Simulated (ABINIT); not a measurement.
**Optical-spectrum calculation of PtSe2 (part 2 of 2)**

PtSe2 (3 atoms in the cell); Kohn-Sham DFT of a periodic cell, LDA, PseudoDojo NC SR LDA v0.4.1 standard, no spin polarisation (ABINIT 10.8.3); cutoff 1170.09 eV, 8×8×6 k-mesh, fermi-dirac of 0.05 eV. The structure derives from an entry of the Crystallography Open Database.

Geometry of the input (Å; fractional positions):
```
3.7240  0.0000  0.0000
-1.8620  3.2251  0.0000
0.0000  0.0000  5.0620
Pt 0.0000  0.0000  0.0000
Se 0.6667  0.3333  0.7500
Se 0.3333  0.6667  0.2500
```

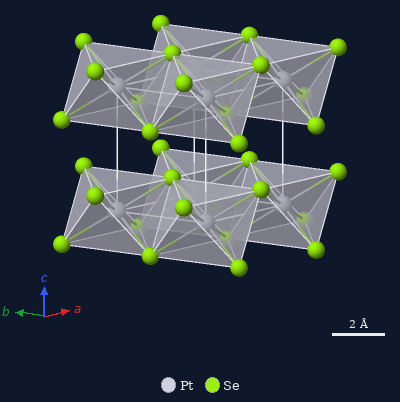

Fig. 1: The structure as given in the input (polyhedral view of the cell of the calculation, seen at an oblique angle; polyhedra are completed across the faces of the cell). An atom can appear more than once, as a periodic image.

The program's output, continued:
```
 Mean square residual over all n,k,spin=   33.957E-08; max=  20.594E-05
 reduced coordinates (array xred) for    3 atoms
       0.000000000000      0.000000000000      0.000000000000
       0.666666666667      0.333333333333      0.750000000000
       0.333333333333      0.666666666667      0.250000000000
 rms dE/dt=  1.3284E-02; max dE/dt=  2.8181E-02; dE/dt below (all hartree)
    1       0.000000000000      0.000000000000      0.000000000000
    2      -0.000000000000      0.000000000000      0.028180543174
    3       0.000000000000     -0.000000000000     -0.028180543174

 cartesian coordinates (angstrom) at end:
    1      0.00000000000000     0.00000000000000     0.00000000000000
    2      1.86199999873511     1.07502620052012     3.79649999744201
    3     -0.00000000000000     2.15005240104023     1.26549999914734

 cartesian forces (hartree/bohr) at end:
    1     -0.00000000000000     0.00000000000000    -0.00000000000000
    2      0.00000000000000    -0.00000000000000    -0.00294597021700
    3     -0.00000000000000     0.00000000000000     0.00294597021700
 frms,max,avg= 1.3887437E-03 2.9459702E-03   0.000E+00  0.000E+00  0.000E+00 h/b

 cartesian forces (eV/Angstrom) at end:
    1     -0.00000000000000     0.00000000000000    -0.00000000000000
    2      0.00000000000000    -0.00000000000000    -0.15148787938481
    3     -0.00000000000000     0.00000000000000     0.15148787938481
 frms,max,avg= 7.1412071E-02 1.5148788E-01   0.000E+00  0.000E+00  0.000E+00 e/A
 length scales=  7.037340088100  7.037340088100  9.565793642900 bohr
              =  3.723999997470  3.723999997470  5.061999996589 angstroms
 Fermi (or HOMO) energy (hartree) =   0.29249   Average Vxc (hartree)=  -0.43628
 Eigenvalues (hartree) for nkpt=  45  k points:
 kpt#   1, nband= 30, wtk=  0.00521, kpt=  0.0000  0.0000  0.0833 (reduced coord)
  -3.37358   -1.68603   -1.68603   -1.68282   -1.49747   -1.49747   -1.49739   -1.49739
  -1.49668   -1.49668   -1.49649   -1.49649   -1.49628   -1.49627   -0.28588   -0.18595
   0.03112    0.05401    0.05401    0.14517    0.14517    0.19767    0.25183    0.25183
   0.30009    0.34749    0.34749    0.42312    0.44585    0.55841
      occupation numbers for kpt#   1
   2.00000    2.00000    2.00000    2.00000    2.00000    2.00000    2.00000    2.00000
   2.00000    2.00000    2.00000    2.00000    2.00000    2.00000    2.00000    2.00000
   2.00000    2.00000    2.00000    2.00000    2.00000    2.00000    2.00000    2.00000
   0.03160    0.00000    0.00000    0.00000    0.00000    0.00000
 prteigrs : prtvol=0 or 1, do not print more k-points.

--- !EnergyTerms
iteration_state     : {dtset: 1, }
comment             : Components of total free energy in Hartree
kinetic             :  1.94023435422297E+02
hartree             :  9.86704149212068E+01
xc                  : -7.13937483065588E+01
Ewald energy        : -2.18950086177676E+02
psp_core            :  1.01502711554409E+01
local_psp           : -2.91528073803251E+02
non_local_psp       : -9.40676362501001E+01
internal            : -3.73095423038641E+02
'-kT*entropy'       : -1.99712652202387E-04
total_energy        : -3.73095622751294E+02
total_energy_eV     : -1.01524490973703E+04
band_energy         : -4.52009886874809E+01
...

 Cartesian components of stress tensor (hartree/bohr^3)
  sigma(1 1)=  5.24616307E-06  sigma(3 2)=  0.00000000E+00
  sigma(2 2)=  5.24616218E-06  sigma(3 1)=  0.00000000E+00
  sigma(3 3)=  4.77499653E-05  sigma(2 1)=  0.00000000E+00

-Cartesian components of stress tensor (GPa)         [Pressure= -5.7118E-01 GPa]
- sigma(1 1)=  1.54347446E-01  sigma(3 2)=  0.00000000E+00
- sigma(2 2)=  1.54347420E-01  sigma(3 1)=  0.00000000E+00
- sigma(3 3)=  1.40485248E+00  sigma(2 1)=  0.00000000E+00

================================================================================
== DATASET  2 ==================================================================

--- !DatasetInfo
iteration_state: {dtset: 2, }
dimensions: {natom: 3, nkpt: 45, mband: 41, nsppol: 1, nspinor: 1, nspden: 1, mpw: 5548, }
cutoff_energies: {ecut:  43.0, pawecutdg:  -1.0, }
electrons: {nelect:   5.00000000E+01, charge:   0.00000000E+00, occopt:   3.00000000E+00, tsmear:   1.83746611E-03, }
meta: {optdriver: 0, ionmov: 0, optcell: 0, iscf: -3, paral_kgb: 0, }
...

 mkfilename : getden/=0, take file _DEN from output of DATASET   1.

 Exchange-correlation functional for the present dataset will be:
  LDA: Perdew-Wang 92 LSD fit to Ceperley-Alder data - ixc=7
  J.P.Perdew and Y.Wang, PRB 45, 13244 (1992)

 Real(R)+Recip(G) space primitive vectors, cartesian coordinates (Bohr,Bohr^-1):
 R(1)=  7.0373401  0.0000000  0.0000000  G(1)=  0.1420991  0.0820410  0.0000000
 R(2)= -3.5186700  6.0945153  0.0000000  G(2)=  0.0000000  0.1640820  0.0000000
 R(3)=  0.0000000  0.0000000  9.5657936  G(3)=  0.0000000  0.0000000  0.1045392
 Unit cell volume ucvol=  4.1026901E+02 bohr^3
 Angles (23,13,12)=  9.00000000E+01  9.00000000E+01  1.20000000E+02 degrees

 getcut: wavevector=  0.0000  0.0000  0.0000  ngfft=  45  45  60
         ecut(hartree)=     43.000   => boxcut(ratio)=   2.11809
--------------------------------------------------------------------------------

================================================================================

--- !BeginCycle
iteration_state: {dtset: 2, }
solver: {iscf: -3, nstep: 120, nline: 4, wfoptalg: 0, }
tolerances: {tolwfr: 1.00E-12, }
...

     iter   Etot(hartree)      deltaE(h)  residm     vres2
 Non-SCF case, kpt    1 (  0.00000  0.00000  0.08333), residuals and eigenvalues=
  6.07E-13  8.62E-13  8.50E-13  3.00E-13  6.18E-13  4.00E-13  4.54E-13  7.14E-13
  2.14E-13  1.54E-13  7.63E-13  7.60E-13  1.50E-13  1.83E-13  4.11E-13  7.19E-13
  5.37E-13  2.96E-13  3.41E-13  4.31E-13  3.84E-13  4.40E-13  3.18E-13  5.88E-13
  6.82E-13  6.87E-13  5.32E-13  3.56E-13  2.99E-13  4.74E-13  9.42E-13  7.99E-13
  5.06E-13  7.24E-13  5.07E-13  7.23E-13  4.37E-13  4.67E-13  1.79E-11  4.49E-13
  8.66E-13
 -3.3736E+00 -1.6860E+00 -1.6860E+00 -1.6828E+00 -1.4975E+00 -1.4975E+00
 -1.4974E+00 -1.4974E+00 -1.4967E+00 -1.4967E+00 -1.4965E+00 -1.4965E+00
 -1.4963E+00 -1.4963E+00 -2.8588E-01 -1.8595E-01  3.1117E-02  5.4006E-02
  5.4006E-02  1.4517E-01  1.4517E-01  1.9767E-01  2.5183E-01  2.5183E-01
  3.0009E-01  3.4749E-01  3.4749E-01  4.2312E-01  4.4585E-01  5.5841E-01
  5.5841E-01  7.2298E-01  7.2361E-01  7.2361E-01  7.2642E-01  7.5147E-01
  7.5147E-01  7.8701E-01  7.8701E-01  7.9476E-01  7.9629E-01
 prteigrs : prtvol=0 or 1, do not print more k-points.

--- !ResultsGS
iteration_state: {dtset: 2, }
comment   : Summary of ground state results
lattice_vectors:
- [  7.0373401,   0.0000000,   0.0000000, ]
- [ -3.5186700,   6.0945153,   0.0000000, ]
- [  0.0000000,   0.0000000,   9.5657936, ]
lattice_lengths: [   7.03734,    7.03734,    9.56579, ]
lattice_angles: [ 90.000,  90.000, 120.000, ] # degrees, (23, 13, 12)
lattice_volume:   4.1026901E+02
convergence: {deltae:  0.000E+00, res2:  0.000E+00, residm:  9.978E-13, diffor:  0.000E+00, }
etotal    :  -3.73095623E+02
entropy   :   0.00000000E+00
fermie    :   2.92494931E-01
cartesian_stress_tensor: null
pressure_GPa: null
xred      :
- [  0.0000E+00,   0.0000E+00,   0.0000E+00, Pt]
- [  6.6667E-01,   3.3333E-01,   7.5000E-01, Se]
- [  3.3333E-01,   6.6667E-01,   2.5000E-01, Se]
cartesian_forces: null
force_length_stats: {min: null, max: null, mean: null, }
...

 Integrated electronic density in atomic spheres:
 ------------------------------------------------
 Atom  Sphere_radius  Integrated_density
    1        2.00000         14.49785665
    2        2.00000         13.21632934
    3        2.00000         13.21632934
================================================================================

 ----iterations are completed or convergence reached----

 Mean square residual over all n,k,spin=   53.426E-14; max=  99.784E-14
 reduced coordinates (array xred) for    3 atoms
       0.000000000000      0.000000000000      0.000000000000
       0.666666666667      0.333333333333      0.750000000000
       0.333333333333      0.666666666667      0.250000000000

 cartesian coordinates (angstrom) at end:
    1      0.00000000000000     0.00000000000000     0.00000000000000
    2      1.86199999873511     1.07502620052012     3.79649999744201
    3     -0.00000000000000     2.15005240104023     1.26549999914734
 length scales=  7.037340088100  7.037340088100  9.565793642900 bohr
              =  3.723999997470  3.723999997470  5.061999996589 angstroms
 Eigenvalues (hartree) for nkpt=  45  k points:
 kpt#   1, nband= 41, wtk=  0.00521, kpt=  0.0000  0.0000  0.0833 (reduced coord)
  -3.37358   -1.68603   -1.68603   -1.68282   -1.49747   -1.49747   -1.49739   -1.49739
  -1.49668   -1.49668   -1.49649   -1.49649   -1.49628   -1.49627   -0.28588   -0.18595
   0.03112    0.05401    0.05401    0.14517    0.14517    0.19767    0.25183    0.25183
   0.30009    0.34749    0.34749    0.42312    0.44585    0.55841    0.55841    0.72298
   0.72361    0.72361    0.72642    0.75147    0.75147    0.78701    0.78701    0.79476
   0.79629
      occupation numbers for kpt#   1
   2.00000    2.00000    2.00000    2.00000    2.00000    2.00000    2.00000    2.00000
   2.00000    2.00000    2.00000    2.00000    2.00000    2.00000    2.00000    2.00000
   2.00000    2.00000    2.00000    2.00000    2.00000    2.00000    2.00000    2.00000
   0.03160    0.00000    0.00000    0.00000    0.00000    0.00000    0.00000    0.00000
   0.00000    0.00000    0.00000    0.00000    0.00000    0.00000    0.00000    0.00000
   0.00000
 prteigrs : prtvol=0 or 1, do not print more k-points.

--- !EnergyTerms
iteration_state     : {dtset: 2, }
comment             : Components of total free energy in Hartree
kinetic             :  1.94023434339241E+02
hartree             :  9.86704149212069E+01
xc                  : -7.13937483065588E+01
Ewald energy        : -2.18950086177676E+02
psp_core            :  1.01502711554409E+01
local_psp           : -2.91528073803251E+02
non_local_psp       : -9.40676354538316E+01
internal            : -3.73095423325429E+02
'-kT*entropy'       : -1.99712645091389E-04
total_energy        : -3.73095623038074E+02
...

--- !EnergyTermsDC
iteration_state     : {dtset: 2, }
comment             : '"Double-counting" decomposition of free energy'
band_energy         : -4.52009887521181E+01
Ewald energy        : -2.18950086177676E+02
psp_core            :  1.01502711554409E+01
xc_dc               : -1.19094619264291E+02
internal            : -3.73095423038645E+02
'-kT*entropy'       : -1.99712645091389E-04
total_energy_dc     : -3.73095622751290E+02
...

================================================================================
== DATASET  3 ==================================================================

--- !DatasetInfo
iteration_state: {dtset: 3, }
dimensions: {natom: 3, nkpt: 45, mband: 37, nsppol: 1, nspinor: 1, nspden: 1, mpw: 5548, }
cutoff_energies: {ecut:  43.0, pawecutdg:  -1.0, }
electrons: {nelect:   5.00000000E+01, charge:   0.00000000E+00, occopt:   3.00000000E+00, tsmear:   1.83746611E-03, }
meta: {optdriver: 8, wfk_task: 7, }
...

 mkfilename : getwfk/=0, take file _WFK from output of DATASET   2.

 Exchange-correlation functional for the present dataset will be:
  LDA: Perdew-Wang 92 LSD fit to Ceperley-Alder data - ixc=7
  J.P.Perdew and Y.Wang, PRB 45, 13244 (1992)

--------------------------------------------------------------------------------

 Computation of velocity matrix elements (DDK)

 Parameters extracted from the Abinit header:
    ecut:     43.0
    nkpt:    384
    mband:   41
    nsppol:  1
    nspinor: 1
    useylm:  0
    inclvkb: 2
    bmin: 1, bmax: 41
    Computing diagonal and off-diagonal matrix elements
    Between band index bmin: 1, bmax: 41

== END DATASET(S) ==============================================================
================================================================================

 -outvars: echo values of variables after computation  --------
            acell      7.0373400881E+00  7.0373400881E+00  9.5657936429E+00 Bohr
           etotal1    -3.7309562275E+02
           etotal2    -3.7309562275E+02
           etotal3     0.0000000000E+00
            fcart1    -0.0000000000E+00  4.7126879946E-28 -0.0000000000E+00
                       6.1219612852E-28 -1.2959891985E-27 -2.9459702170E-03
                      -6.1219612852E-28  8.2472039905E-28  2.9459702170E-03
            fcart3     0.0000000000E+00  0.0000000000E+00  0.0000000000E+00
                       0.0000000000E+00  0.0000000000E+00  0.0000000000E+00
                       0.0000000000E+00  0.0000000000E+00  0.0000000000E+00
            rprim      1.0000000000E+00  0.0000000000E+00  0.0000000000E+00
                      -5.0000000000E-01  8.6602540380E-01  0.0000000000E+00
                       0.0000000000E+00  0.0000000000E+00  1.0000000000E+00
           strten1     5.2461630692E-06  5.2461621799E-06  4.7749965323E-05
                       0.0000000000E+00  0.0000000000E+00  0.0000000000E+00
           strten3     0.0000000000E+00  0.0000000000E+00  0.0000000000E+00
                       0.0000000000E+00  0.0000000000E+00  0.0000000000E+00
           xangst      0.0000000000E+00  0.0000000000E+00  0.0000000000E+00
                       1.8619999987E+00  1.0750262005E+00  3.7964999974E+00
                      -1.8852241504E-17  2.1500524010E+00  1.2654999991E+00
             xred      0.0000000000E+00  0.0000000000E+00  0.0000000000E+00
                       6.6666666667E-01  3.3333333333E-01  7.5000000000E-01
                       3.3333333333E-01  6.6666666667E-01  2.5000000000E-01
 Calculation completed.
```

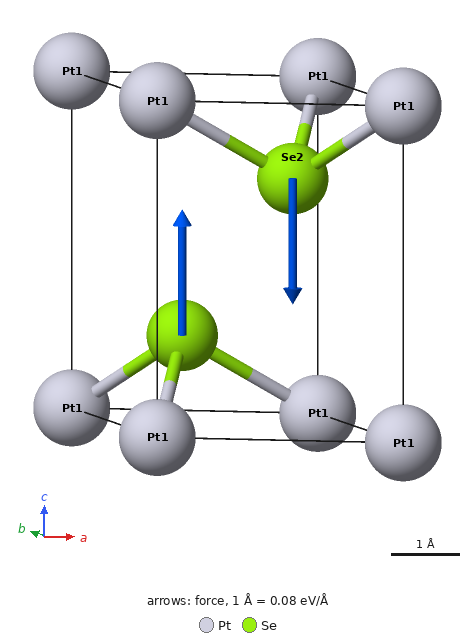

Fig. 2: Forces on the atoms as blue arrows (ball-and-stick view of the cell of the calculation, seen slightly off an axis; atoms are numbered from 1 in the order of the input). The largest act on Se2, Se3 (0.15 eV/Å). The geometry is not a stationary point of this energy.

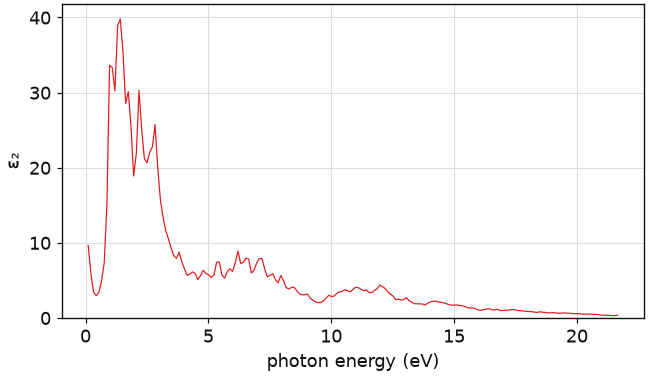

Fig. 3: Imaginary part of the dielectric function (first component that the program prints). The highest peak, 39.8, lies at 1.42 eV.

Results in brief:

| quantity | value |
| --- | --- |
| outcome | converged |
| space group (tolerance 0.01 Å) | P-3m1 (164) |
| electrons treated | 50 |
| free energy | −10152.4491 eV |
| Fermi energy | 7.959 eV |
| pressure | −0.57 GPa |
| largest force (length of the vector) | 0.151 eV/Å |
| hardware | 1 thread of Arm Neoverse V2, 24 GiB of memory available, shared host |

Notes:

Points of doubt noted for this run: no intraband term. Spin–orbit coupling is left out, which matters for Pt.
